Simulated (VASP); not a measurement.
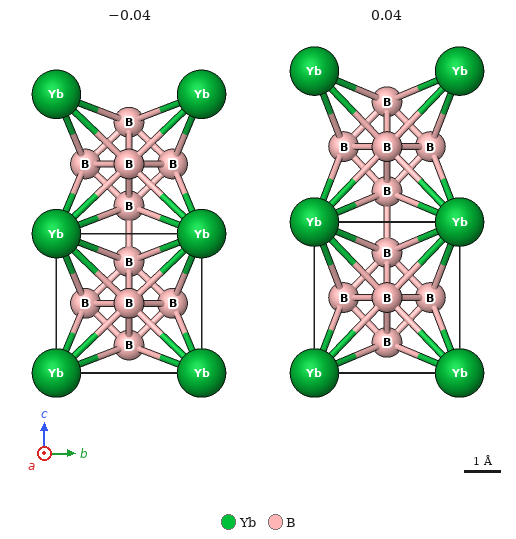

Solid YbB6 (set up in P4/mmm), held at several strains, with the atoms relaxed (per unit of the tabulated number the cell is strained by 1.0 along c). The picture shows the first and the last member. A ball-and-stick model of the cell of the calculation, repeated 1 × 1 × 2 with one cell outlined, seen along the a axis.

Computed with VASP 6.6.1: PBE, VASP PAW PBE potentials, recommended. Set-up: plane-wave cutoff 520 eV; k-point mesh 5 × 5 × 5; occupations fermi-dirac; smearing width 0.05 eV; collinear spin.

```tsv
strain	energy (meV/atom)
−0.04	17.17
−0.02	2.59
−0.01	−0.12
0.0	0.00
0.01	2.82
0.02	?
0.04	25.91
```

Estimate the missing row from the others, and compare with the calculation.

A parabola through three neighbouring rows (0.0, 0.01, 0.04) gives, with Lagrange weights, (−0.5000)(0.00) + (1.3333)(2.82) + (0.1667)(25.91) = 8.08 meV/atom. The calculation gives 8.16 meV/atom. The estimate is 0.08 meV/atom too low. From the first member to the last: B–B 1.592 → 1.748 Å, B–Yb 2.990 → 3.104 Å, B–B 1.723 → 1.783 Å.

The whole series:

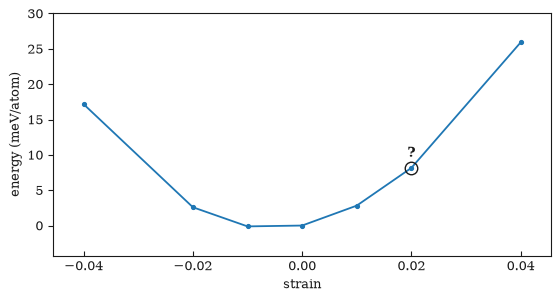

Time and hardware: 7 timed runs behind this (PBE relaxation; inputs of 7 atoms) took 3.7 to 16 min of wall time each (median 7.8 min), on one MPI rank of Intel Xeon Platinum 8259CL (Skylake/Cascade Lake). Launch command: `mpirun -np 1 vasp_std > vasp.out`. The hosts were shared with other jobs, which can slow a run.
